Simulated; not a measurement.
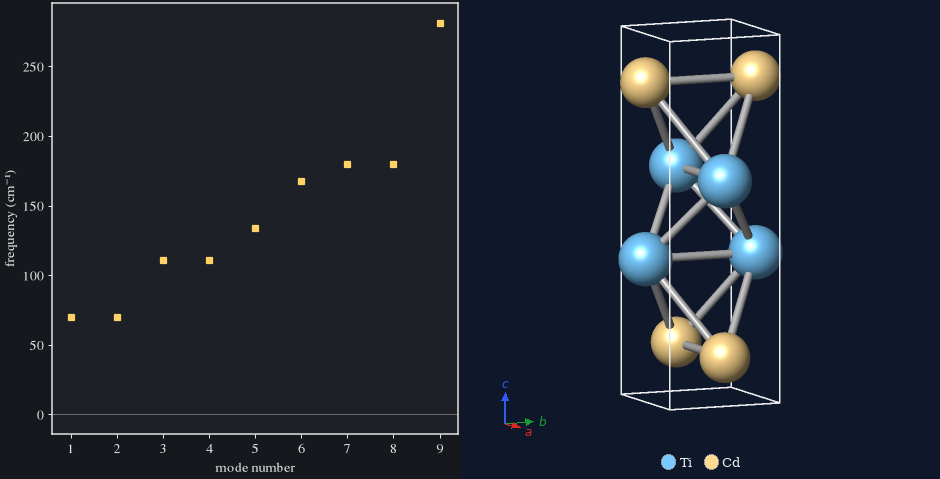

The plot gives the computed zone-centre optical phonon frequencies (the three acoustic modes are left out) for TiCd, space group P4/nmm (No. 129). The conventional cell is drawn beside the plot.

The given structure:
```yaml
crystal:
  lattice:
    - [2.81292, 0.00000, 0.00000]
    - [0.00000, 2.81292, 0.00000]
    - [0.00000, 0.00000, 8.69335]
  atoms:
    - { symbol: Ti, position: [0.00000, 0.50000, 0.61195] }
    - { symbol: Ti, position: [0.50000, 0.00000, 0.38805] }
    - { symbol: Cd, position: [0.00000, 0.50000, 0.13239] }
    - { symbol: Cd, position: [0.50000, 0.00000, 0.86761] }
```

Method: harmonic phonon frequencies at the zone centre with atoms at rest in the given cell, without the long-range term of polar modes, the three translations left out, imaginary frequencies are negative; plane waves with PAW datasets, Γ-centred k mesh. Level: LDA, no spin polarisation.

```
       setting            value
   wave cutoff           420 eV
        k mesh          14×14×6
   occupations      Fermi–Dirac
smearing width          0.15 eV
      pressure            2 GPa
 phonon method  linear response
```

This calculation gives: highest mode 281.5 cm⁻¹ and lowest optical mode 70.2 cm⁻¹.

Now the cell is expanded by 3.9 % in volume, to 17.86 Å³/atom, with its shape relaxed. What happens?

The highest mode falls from 281.5 to 266.9 cm⁻¹ (−5.2 %) and the lowest optical mode falls from 70.2 to 62.8 cm⁻¹ (−11 %). The shift of the highest mode amounts to a Grüneisen parameter of 1.41.

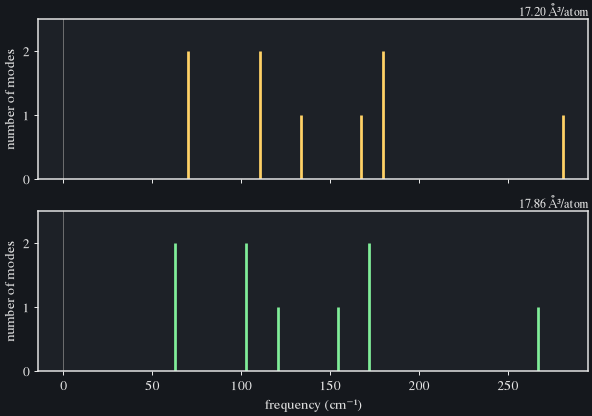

The two results together.

For both, limits of the calculation: metal sensitive to the k mesh.

Time and hardware: of two timed runs behind this (LDA phonon), the shorter took 98 s of wall time and the longer 1.7 min, on one thread of AMD EPYC 9R45 (Zen 5). Launch command: `dft run input.yaml --threads 1 --pin off --max-ram 3072MiB --backend cpu --events-out ev --progress --plain --runs-dir out`. The hosts were shared with other jobs. The program was a development build.
